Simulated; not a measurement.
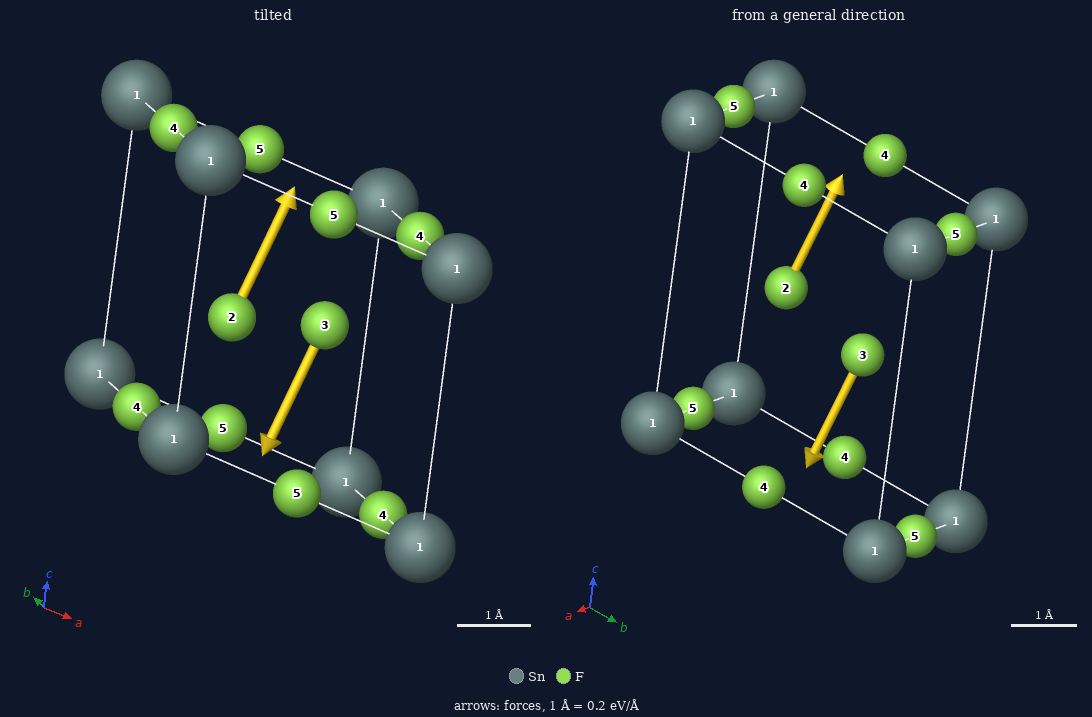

Spheres-only representation of a periodic structure, projected slightly off an axis and from a general direction. The box is the cell (the run's own, in a reduced setting); atoms on or close to its faces, edges and corners are drawn wherever they repeat. The arrows are the computed forces on the atoms.

System: SnF$_{4}$. Run with DFT r2SCAN, scalar-relativistic, plane waves, PAW and these settings: E_cut = 500 eV, k-points about 0.28 Å⁻¹ apart, Gaussian smearing of 0.05 eV, no spin polarisation.

> Has this structure been optimised to equilibrium?

No. The atoms still feel forces of up to about 0.34 eV/Å, far above a usual threshold of 0.01 to 0.03 eV/Å.

> Which atom is furthest from force balance?

F2 and F3, about 0.34 eV/Å.

It derives from a structure as deposited in the Crystallography Open Database. The cell was then strained or its atoms displaced on purpose. The program was used for an electronic-structure calculation on it.

Timing: the r2SCAN single point behind this (5 atoms in its input) took 11 s (wall time) on one thread of virtual AMD Turin (Zen 5), with a peak memory of 0.68 GiB. The host was shared, so the time is rough. The program was a development build.
